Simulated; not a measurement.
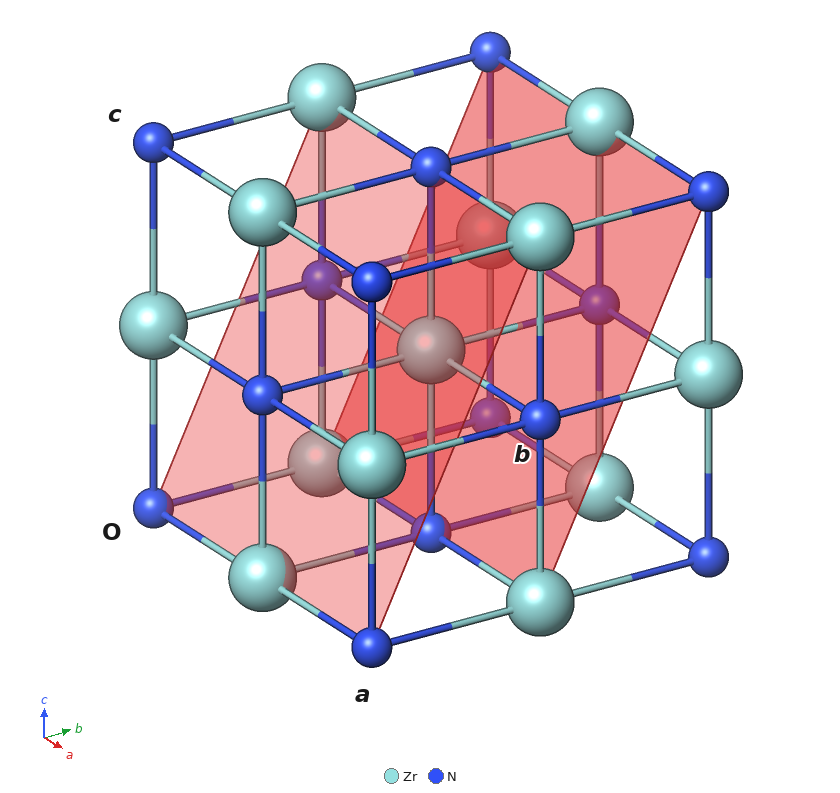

Every member of one family of equally spaced planes, hx + ky + lz = a whole number, that cuts the unit cell is shaded (one member passes through the origin O). Crystal: ZrN, coordinates from a relaxation with the program, DFT r2SCAN, scalar-relativistic, plane waves, PAW; the starting structure was generated, so it need not be a known form of this composition. Symmetry computed with spglib at a tolerance of 0.002 Å; standard conventional cell.

a = 4.586 Å, b = 4.586 Å, c = 4.586 Å, α = 90.00°, β = 90.00°, γ = 90.00°.

What are the Miller indices?

(0 2 −1); the opposite sign names the same planes. The member next to the origin meets the axes a never, b at 1/2, c at −1.

What is the spacing?

d = 2.051 Å.

Which atoms of the cell lie in these planes (within 0.03 Å)?

2 of the 4 Zr, 2 of the 4 N.

The space group is Fm-3m, No. 225. How many reflections hkl are equivalent to this one (itself included), and does it occur?

24 reflections are equivalent in the Laue class m-3m. The reflection is systematically absent, by the centring.

Timing: the r2SCAN cell relaxation behind this (2 atoms in its input) took 7.3 s on one thread (processor not recorded). The program was a development build.
